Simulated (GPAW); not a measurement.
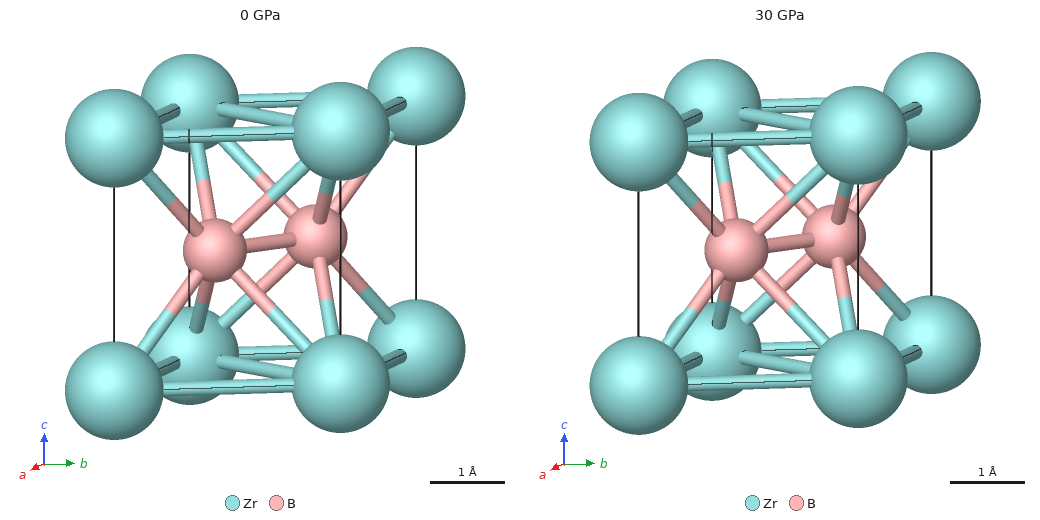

ZrB2, AlB₂ type, space group P6/mmm (No. 191), relaxed (cell and atoms) under a series of hydrostatic pressures; the conventional cell is drawn at the lowest and the highest, to one scale (sticks follow a distance rule). The start was a structure as deposited in the Crystallography Open Database.

Alike in all runs: GPAW 26.7.0; functional PBEsol; potentials PAW data sets generated in the run's folder for this functional; cutoff 800 eV; k mesh 7 × 7 × 6 on the run's cell of 3 atoms; occupations fermi-dirac, width 0.05 eV; no spin polarisation; no spin-orbit coupling.

| pressure (GPa) | volume (Å³/atom) | a (Å) | c (Å) |
| --- | --- | --- | --- |
| -0.1 | 10.048 | 3.154 | 3.500 |
| 1.9 | 9.970 | 3.146 | 3.490 |
| 4.9 | 9.856 | 3.135 | 3.474 |
| 9.9 | 9.682 | 3.117 | 3.451 |
| 19.9 | ? | ? | ? |
| 30.0 | 9.098 | 3.056 | 3.374 |

What equation of state do the given rows imply, and what volume does it predict for the missing row?

Answer. The fit gives V0 = 10.04 Å³/atom, B0 = 250 GPa and B0′ = 3.9, which puts the volume at 19.9 GPa at 9.37 Å³/atom. The run gave volume 9.369 Å³/atom; a 3.085 Å; c 3.410 Å.

Which axis yields most up to 30 GPa?

Answer. The c axis: a −3.1 %, c −3.6 %, against −9.5 % in volume.

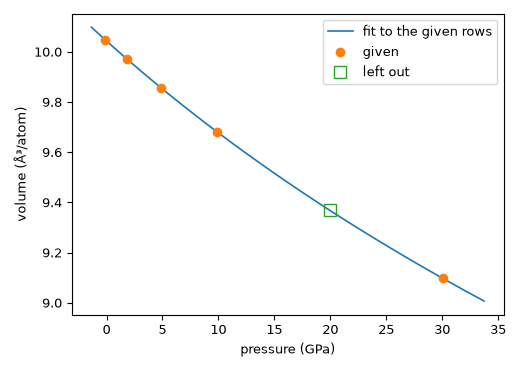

Volume against pressure, with the fit. The structure was kept in its own symmetry, so a change to another phase within this range wouldn't be seen.

Caveat: later steps reuse the first step's grids.

Time and hardware: 6 timed runs behind this (PBEsol cell relaxation; inputs of 3 atoms) needed 43 to 58 s of wall time each (median 49 s), on one thread of Intel Xeon 6975P-C (Granite Rapids). The hosts were shared with other jobs.
